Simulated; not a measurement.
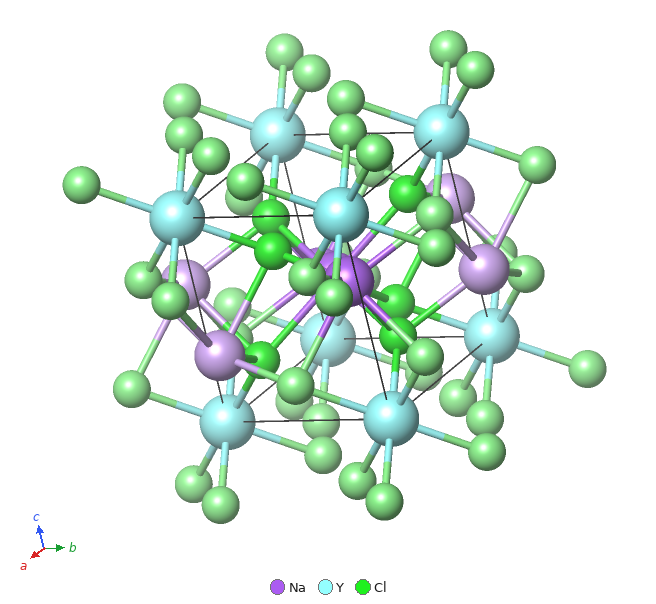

This ball-and-stick model is shown slightly off an axis. Thin lines show the cell (the run's own, in a reduced setting), with boundary atoms drawn in all their periodic places. Neighbours across the faces are drawn wherever a bond reaches them, in fainter colours.

```
CELL_PARAMETERS angstrom
-3.56132 6.16839 0.00000
-7.12265 0.00000 0.00000
-3.56132 2.05613 6.28787
ATOMIC_POSITIONS crystal
Na 0.19867 0.19867 0.40400
Na 0.50000 0.50000 0.50000
Na 0.80133 0.80133 0.59600
Y 0.00000 0.00000 0.00000
Cl 0.10660 0.78027 0.74277
Cl 0.37036 0.10660 0.74277
Cl 0.78027 0.37036 0.74277
Cl 0.21973 0.62964 0.25723
Cl 0.62964 0.89340 0.25723
Cl 0.89340 0.21973 0.25723
```

Run with an electronic-structure code, DFT r2SCAN, scalar-relativistic, plane waves, PAW and these settings: a kinetic-energy cutoff of 500 eV, k-points about 0.18 Å⁻¹ apart, Gaussian smearing of 0.02 eV, no spin polarisation.

Q: List the Bader charges.

A: Na +0.90 e; Y +2.20 e; Cl -0.81 e.

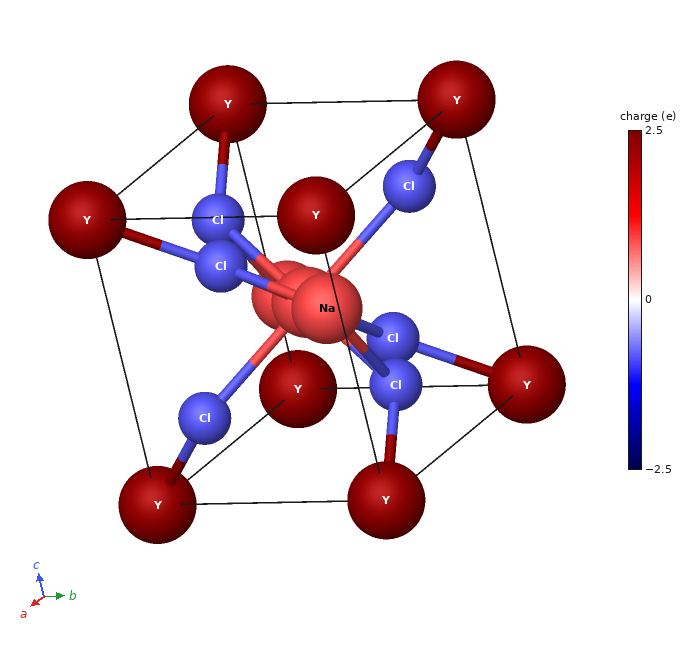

The atoms coloured by those charges.

The structure comes from a structure listed in the Materials Project. Earlier steps of the study may have refined or changed the cell and positions. It went into a calculation with the program.

The r2SCAN single point behind this (10 atoms in its input) took 3.3 min on 2 threads of Arm Neoverse V2, with a peak memory of 2.3 GiB. Launch command: `dft run input.yaml --threads 2 --pin off --max-ram 5120MiB --backend cpu --events-out ev --progress --plain --runs-dir out`. The host was shared with other jobs. The program was a development build.
